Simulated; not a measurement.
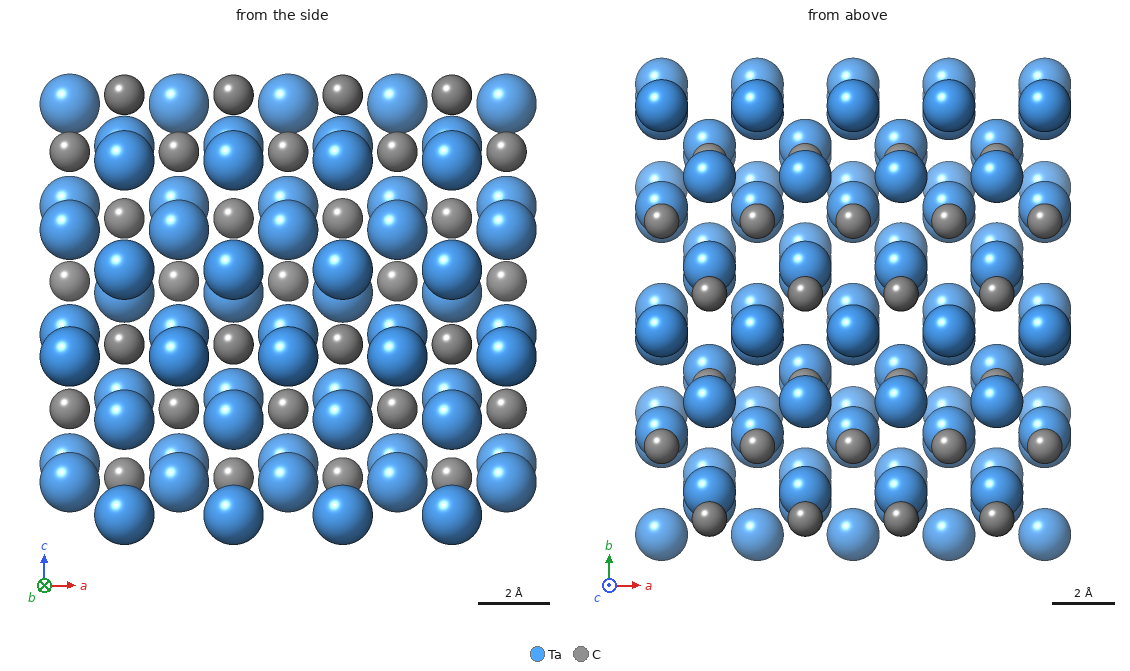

A spheres-only picture of a periodic slab, seen from the side and from above. The surface normal points up in side views; the vacuum is left out. 4×2 cells are drawn in the plane, with atoms at the edges repeated.

The cell holds 14 Ta, 7 C. The slab was cut from bulk Ta2C (P-3m1).

Question: Name the terminations.

Answer: The top face ends in C and Ta, the bottom face in Ta. The faces differ, so the slab can carry a dipole.

Question: What is its extent along the surface normal?

Answer: About 12 Å from the lowest to the highest atom.

Question: What facet is shown?

Answer: (0 1 2).

Run with DFT r2SCAN, scalar-relativistic, plane waves, PAW and these settings: plane waves up to 500 eV, an 11×5×1 mesh of k-points, Gaussian smearing of 0.1 eV, no spin polarisation.

Question: Predict the work functions of both surfaces.

Answer: 4.73 eV at the top and 3.73 eV at the bottom.

It derives from a structure based on an entry of the Crystallography Open Database, from which, or from its relaxed cell, a slab was cut. The atoms were relaxed in a fixed cell with DFT r2SCAN, scalar-relativistic, plane waves, PAW.

Timing: the r2SCAN relaxation behind this (21 atoms in its input) took 22 min of wall time on 4 threads of Intel Xeon at 2.5 GHz (Skylake/Cascade Lake), with a peak memory of 4.1 GiB. Launch command: `dft run input.yaml --threads 4 --pin off --max-ram 10240MiB --backend cpu --events-out ev --progress --plain --runs-dir out`. The host was shared, so the time is rough. The program was a development build.
